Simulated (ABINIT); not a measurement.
# Geometry relaxation of GaAs (part 1 of 2)

The run: geometry relaxation of GaAs (2 atoms in the cell). Method and program: Kohn-Sham DFT of a periodic cell, LDA, JTH PAW LDA v2.0 sp, no spin polarisation (ABINIT 10.8.3).

The structure derives from an entry of the Crystallography Open Database.

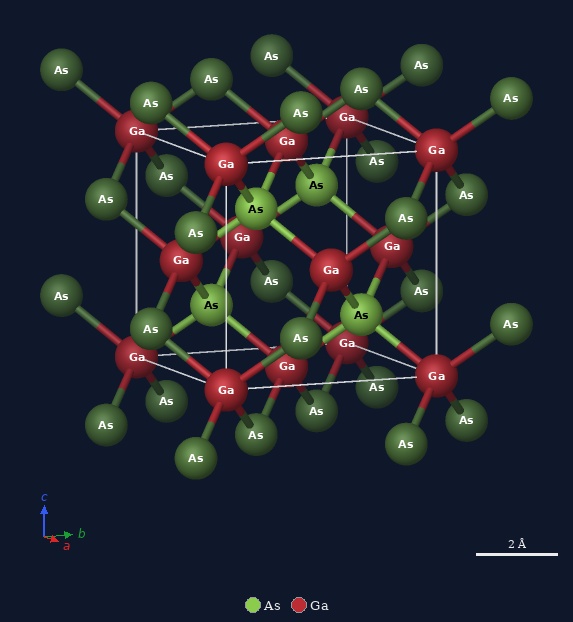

The input geometry (ball-and-stick view of the cell 4 times as large as that of the calculation, set on its symmetry axes, seen slightly off an axis; neighbours outside the cell are drawn fainter). Near neighbours in the crystal (not all of them lie inside the picture): As has 4 Ga at 2.45 Å; Ga has 4 As at 2.45 Å.

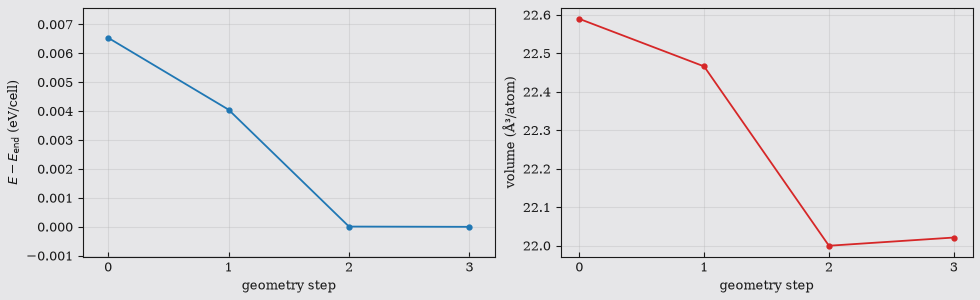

Progress of the relaxation, step by step (steps are counted from 0).

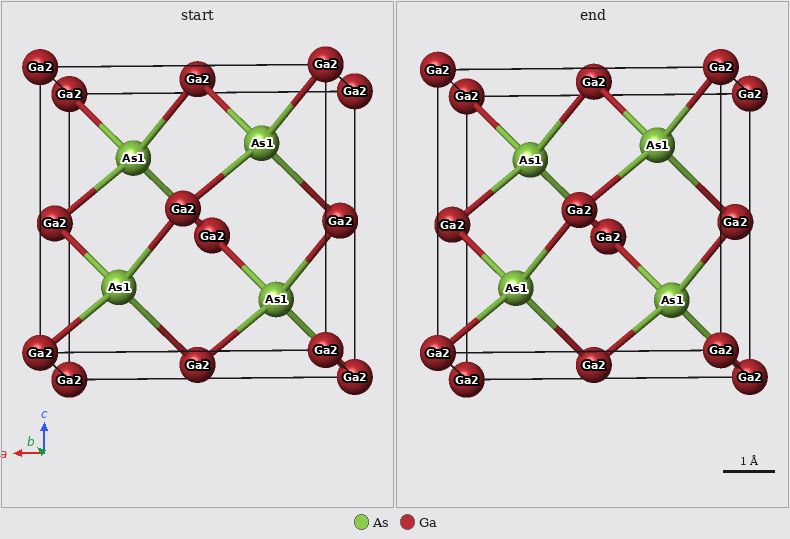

Before (left) and after (right) the relaxation, at one scale (ball-and-stick view of the cell 4 times as large as that of the calculation, set on its symmetry axes, seen at an oblique angle). The energy falls by 6.5 meV per cell of the calculation in 3 geometry steps. All forces vanish by symmetry, so only the cell relaxes. The atoms keep their places relative to the cell (all moves are under 0.005 Å). Cell: a = b = c 5.654 → 5.606 Å (−0.8 %). Volume −2.5 %. Among the contacts that change: As1–Ga2 2.448 → 2.427 Å. The space group stays F-43m (No. 216). (Atoms are counted from 1 in the order of the input.)

These pictures come from the run below.

### Input file
```
# Pseudopotentials
pp_dirpath "./"
pseudos "As.LDA_PW-JTH_sp.xml, Ga.LDA_PW-JTH.xml"

# Structure
acell 7.55468967 7.55468967 7.55468967
rprim
     0.0000000000     0.7071067812     0.7071067812
     0.7071067812     0.0000000000     0.7071067812
     0.7071067812     0.7071067812     0.0000000000
ntypat 2
znucl 33 31
natom 2
typat 1 2
chkprim 0
chksymtnons 0
tolsym 1.0e-6
xred
            3/4            3/4            3/4
            0.0            0.0            0.0

# Plane-wave basis
ecut 17.0
pawecutdg 34.0
ecutsm 0.5

# k points
kptopt 1
ngkpt 6 6 6
nshiftk 1
shiftk 0.0 0.0 0.0

# Exchange and correlation
ixc 7

# Bands and occupations
nband 13
occopt 3
tsmear 0.05 eV

# SCF cycle
nstep 80
tolvrs 1.0e-10

# Output
iomode 3
prteig 0
prtebands 0
prtwf 0
prtden 0

# Relaxation
ionmov 2
optcell 2
ntime 50
tolmxf 2.0e-5
dilatmx 1.08
```

Run as:
```bash
abinit run.abi > log 2>&1
```

### Log
```
.Version 10.8.3 of ABINIT
 Symmetries : space group F-4 3 m (#216); Bravais cF (face-center cubic)
================================================================================
 Values of the parameters that define the memory need of the present run
     intxc =       0    ionmov =       2      iscf =      17    lmnmax =      18
     lnmax =       6     mgfft =      32  mpssoang =       3    mqgrid =    3001
     natom =       2  nloc_mem =       2    nspden =       1   nspinor =       1
    nsppol =       1      nsym =      24    n1xccc =       1    ntypat =       2
    occopt =       3   xclevel =       1
       mpw =        1303          nfft =       32768          nkpt =          16
 PAW method is used; the additional fine FFT grid is defined by:
   mgfftf=        45    nfftf =     91125
================================================================================
================================================================================

--------------------------------------------------------------------------------
------------- Echo of variables that govern the present computation ------------
--------------------------------------------------------------------------------
 -outvars: echo values of preprocessed input variables --------
            acell      7.5546896700E+00  7.5546896700E+00  7.5546896700E+00 Bohr
              amu      7.49215900E+01  6.97230000E+01
          chkprim           0
      chksymtnons           0
          dilatmx      1.08000000E+00
             ecut      1.70000000E+01 Hartree
           ecutsm      5.00000000E-01 Hartree
           ionmov           2
              ixc           7
         kptrlatt        6    0    0      0    6    0      0    0    6
          kptrlen      4.53281380E+01
            natom           2
            nband          13
            ngfft          32      32      32
          ngfftdg          45      45      45
             nkpt          16
            nstep          80
             nsym          24
            ntime          50
           ntypat           2
           occopt           3
          optcell           2
        pawecutdg      3.40000000E+01 Hartree
           prtden           0
        prtebands           0
           prteig           0
            prtwf           0
            rprim      0.0000000000E+00  7.0710678120E-01  7.0710678120E-01
                       7.0710678120E-01  0.0000000000E+00  7.0710678120E-01
                       7.0710678120E-01  7.0710678120E-01  0.0000000000E+00
          spgroup         216
           tolmxf      2.00000000E-05
           tolsym      1.00000000E-06
           tolvrs      1.00000000E-10
           tsmear      1.83746611E-03 Hartree
            typat      1  2
           useylm           1
           xangst      4.2402749972E+00  4.2402749972E+00  4.2402749972E+00
                       0.0000000000E+00  0.0000000000E+00  0.0000000000E+00
            xcart      8.0129584433E+00  8.0129584433E+00  8.0129584433E+00
                       0.0000000000E+00  0.0000000000E+00  0.0000000000E+00
             xred      7.5000000000E-01  7.5000000000E-01  7.5000000000E-01
                       0.0000000000E+00  0.0000000000E+00  0.0000000000E+00
            znucl       33.00000   31.00000

================================================================================

 chkinp: Checking input parameters for consistency.

================================================================================
== DATASET  1 ==================================================================

--- !DatasetInfo
iteration_state: {dtset: 1, }
dimensions: {natom: 2, nkpt: 16, mband: 13, nsppol: 1, nspinor: 1, nspden: 1, mpw: 1303, }
cutoff_energies: {ecut:  17.0, pawecutdg:  34.0, }
electrons: {nelect:   1.80000000E+01, charge:   0.00000000E+00, occopt:   3.00000000E+00, tsmear:   1.83746611E-03, }
meta: {optdriver: 0, ionmov: 2, optcell: 2, iscf: 17, paral_kgb: 0, }
...

 Exchange-correlation functional for the present dataset will be:
  LDA: Perdew-Wang 92 LSD fit to Ceperley-Alder data - ixc=7
  J.P.Perdew and Y.Wang, PRB 45, 13244 (1992)

 Real(R)+Recip(G) space primitive vectors, cartesian coordinates (Bohr,Bohr^-1):
 R(1)=  0.0000000  5.3419723  5.3419723  G(1)= -0.0935984  0.0935984  0.0935984
 R(2)=  5.3419723  0.0000000  5.3419723  G(2)=  0.0935984 -0.0935984  0.0935984
 R(3)=  5.3419723  5.3419723  0.0000000  G(3)=  0.0935984  0.0935984 -0.0935984
 Unit cell volume ucvol=  3.0488418E+02 bohr^3
 Angles (23,13,12)=  6.00000000E+01  6.00000000E+01  6.00000000E+01 degrees

 Coarse grid specifications (used for wave-functions):

 getcut: wavevector=  0.0000  0.0000  0.0000  ngfft=  32  32  32
         ecut(hartree)=     19.829   => boxcut(ratio)=   2.11310

 Fine grid specifications (used for densities):

 getcut: wavevector=  0.0000  0.0000  0.0000  ngfft=  45  45  45
         ecut(hartree)=     39.658   => boxcut(ratio)=   2.05451

--- Pseudopotential description ------------------------------------------------
- pspini: atom type   1  psp file is ./As.LDA_PW-JTH_sp.xml
 Pseudopotential format is: paw10
 basis_size (lnmax)=  4 (lmn_size=  8), orbitals=   0   0   1   1
 Spheres core radius: rc_sph= 2.10391912
 Shapefunction is BESSEL type: shapef(r,l)=aa(1,l)*jl(q(1,l)*r)+aa(2,l)*jl(q(2,l)*r)
 Radius for shape functions =  1.80731519
 Compensation charge density is not taken into account in XC energy/potential

- pspini: atom type   2  psp file is ./Ga.LDA_PW-JTH.xml
 Pseudopotential format is: paw10
 basis_size (lnmax)=  6 (lmn_size= 18), orbitals=   0   0   1   1   2   2
 Spheres core radius: rc_sph= 2.10359248
 Shapefunction is BESSEL type: shapef(r,l)=aa(1,l)*jl(q(1,l)*r)+aa(2,l)*jl(q(2,l)*r)
 Radius for shape functions =  1.80829011
 Compensation charge density is not taken into account in XC energy/potential

   1.04970701E+03                                ecore*ucvol(ha*bohr**3)
--------------------------------------------------------------------------------

================================================================================

=== [ionmov= 2] Broyden-Fletcher-Goldfarb-Shanno method (forces)
================================================================================

--- Iteration: ( 1/50) Internal Cycle: (1/1)
--------------------------------------------------------------------------------

---SELF-CONSISTENT-FIELD CONVERGENCE--------------------------------------------

--- !BeginCycle
iteration_state: {dtset: 1, itime: 1, icycle: 1, }
solver: {iscf: 17, nstep: 80, nline: 4, wfoptalg: 10, }
tolerances: {tolvrs: 1.00E-10, }
...

     iter   Etot(hartree)      deltaE(h)  residm     nres2
 ETOT  1  -85.804932484579    -8.580E+01 5.487E-02 2.404E+00
 ETOT  2  -85.835681107855    -3.075E-02 4.015E-04 2.820E-01
 ETOT  3  -85.834964630811     7.165E-04 9.781E-05 2.648E-02
 ETOT  4  -85.834904931670     5.970E-05 5.946E-05 3.021E-03
 ETOT  5  -85.834908503564    -3.572E-06 1.098E-05 5.326E-04
 ETOT  6  -85.834910982994    -2.479E-06 4.768E-06 3.645E-05
 ETOT  7  -85.834910848220     1.348E-07 1.229E-06 2.598E-06
 ETOT  8  -85.834910853387    -5.167E-09 5.739E-07 1.218E-07
 ETOT  9  -85.834910853564    -1.764E-10 1.453E-07 8.627E-09
 ETOT 10  -85.834910853584    -2.032E-11 8.007E-08 1.237E-09
 ETOT 11  -85.834910853585    -1.165E-12 1.710E-08 1.081E-10
 ETOT 12  -85.834910853585     3.553E-13 1.297E-08 1.917E-11

 At SCF step   12       nres2   =  1.92E-11 < tolvrs=  1.00E-10 =>converged.

 Cartesian components of stress tensor (hartree/bohr^3)
  sigma(1 1)=  6.09090980E-05  sigma(3 2)=  0.00000000E+00
  sigma(2 2)=  6.09090980E-05  sigma(3 1)=  0.00000000E+00
  sigma(3 3)=  6.09090980E-05  sigma(2 1)=  0.00000000E+00

--- !ResultsGS
iteration_state: {dtset: 1, itime: 1, icycle: 1, }
comment   : Summary of ground state results
lattice_vectors:
- [  0.0000000,   5.3419723,   5.3419723, ]
- [  5.3419723,   0.0000000,   5.3419723, ]
- [  5.3419723,   5.3419723,   0.0000000, ]
lattice_lengths: [   7.55469,    7.55469,    7.55469, ]
lattice_angles: [ 60.000,  60.000,  60.000, ] # degrees, (23, 13, 12)
lattice_volume:   3.0488418E+02
convergence: {deltae:  3.553E-13, res2:  1.917E-11, residm:  1.297E-08, diffor: null, }
etotal    :  -8.58349109E+01
entropy   :   0.00000000E+00
fermie    :   6.55112109E-02
cartesian_stress_tensor: # hartree/bohr^3
- [  6.09090980E-05,   0.00000000E+00,   0.00000000E+00, ]
- [  0.00000000E+00,   6.09090980E-05,   0.00000000E+00, ]
- [  0.00000000E+00,   0.00000000E+00,   6.09090980E-05, ]
pressure_GPa:  -1.7920E+00
xred      :
- [  7.5000E-01,   7.5000E-01,   7.5000E-01, As]
- [  0.0000E+00,   0.0000E+00,   0.0000E+00, Ga]
cartesian_forces: # hartree/bohr
- [ -9.84481463E-32,  -4.92240732E-32,   1.96896293E-31, ]
- [  9.84481463E-32,   4.92240732E-32,  -1.96896293E-31, ]
force_length_stats: {min:   2.25573041E-31, max:   2.25573041E-31, mean:   2.25573041E-31, }
...

 Integrated electronic density in atomic spheres:
 ------------------------------------------------
 Atom  Sphere_radius  Integrated_density
    1        2.10392          2.75202741
    2        2.10359         11.10919025

---OUTPUT-----------------------------------------------------------------------

 Cartesian coordinates (xcart) [bohr]
  8.01295844327788E+00  8.01295844327788E+00  8.01295844327788E+00
  0.00000000000000E+00  0.00000000000000E+00  0.00000000000000E+00
 Reduced coordinates (xred)
  7.50000000000000E-01  7.50000000000000E-01  7.50000000000000E-01
  0.00000000000000E+00  0.00000000000000E+00  0.00000000000000E+00
 Cartesian forces (fcart) [Ha/bohr]; max,rms= 1.96896E-31 1.30235E-31 (free atoms)
 -9.84481463126508E-32 -4.92240731563254E-32  1.96896292625302E-31
  9.84481463126508E-32  4.92240731563254E-32 -1.96896292625302E-31
 Gradient of E wrt nuclear positions in reduced coordinates (gred)
 -7.88860905221012E-31 -5.25907270147341E-31  7.88860905221012E-31
  7.88860905221012E-31  5.25907270147341E-31 -7.88860905221012E-31
 Scale of Primitive Cell (acell) [bohr]
  7.55468967000000E+00  7.55468967000000E+00  7.55468967000000E+00
 Real space primitive translations (rprimd) [bohr]
  0.00000000000000E+00  5.34197229551859E+00  5.34197229551859E+00
  5.34197229551859E+00  0.00000000000000E+00  5.34197229551859E+00
  5.34197229551859E+00  5.34197229551859E+00  0.00000000000000E+00
 Unitary Cell Volume (ucvol) [Bohr^3]=  3.04884179789869E+02
 Angles (23,13,12)= [degrees]
  6.00000000000000E+01  6.00000000000000E+01  6.00000000000000E+01
 Lengths [Bohr]
  7.55468967014373E+00  7.55468967014373E+00  7.55468967014373E+00
 Stress tensor in cartesian coordinates (strten) [Ha/bohr^3]
  6.09090979554819E-05  0.00000000000000E+00  0.00000000000000E+00
  0.00000000000000E+00  6.09090979554854E-05  0.00000000000000E+00
  0.00000000000000E+00  0.00000000000000E+00  6.09090979554819E-05
 Total energy (etotal) [Ha]= -8.58349108535849E+01

--- Iteration: ( 2/50) Internal Cycle: (1/1)
--------------------------------------------------------------------------------

---SELF-CONSISTENT-FIELD CONVERGENCE--------------------------------------------

--- !BeginCycle
iteration_state: {dtset: 1, itime: 2, icycle: 1, }
solver: {iscf: 17, nstep: 80, nline: 4, wfoptalg: 10, }
tolerances: {tolvrs: 1.00E-10, }
...

     iter   Etot(hartree)      deltaE(h)  residm     nres2
 ETOT  1  -85.835674519872    -8.584E+01 3.911E-04 1.203E-01
 ETOT  2  -85.835090169472     5.844E-04 2.111E-06 7.688E-03
 ETOT  3  -85.835015100928     7.507E-05 2.869E-05 3.280E-03
 ETOT  4  -85.835002062297     1.304E-05 4.613E-06 3.126E-04
 ETOT  5  -85.835002116010    -5.371E-08 5.117E-07 1.386E-05
 ETOT  6  -85.835002211757    -9.575E-08 7.699E-09 1.998E-06
 ETOT  7  -85.835002217544    -5.787E-09 6.794E-09 1.607E-07
 ETOT  8  -85.835002217472     7.270E-11 5.346E-10 1.093E-08
 ETOT  9  -85.835002217479    -7.589E-12 1.130E-09 4.115E-10
 ETOT 10  -85.835002217486    -6.878E-12 8.669E-11 2.747E-10
 ETOT 11  -85.835002217485     1.506E-12 2.075E-10 7.636E-12

 At SCF step   11       nres2   =  7.64E-12 < tolvrs=  1.00E-10 =>converged.

 Cartesian components of stress tensor (hartree/bohr^3)
  sigma(1 1)=  4.84979656E-05  sigma(3 2)=  0.00000000E+00
  sigma(2 2)=  4.84979656E-05  sigma(3 1)=  0.00000000E+00
  sigma(3 3)=  4.84979656E-05  sigma(2 1)=  0.00000000E+00
```
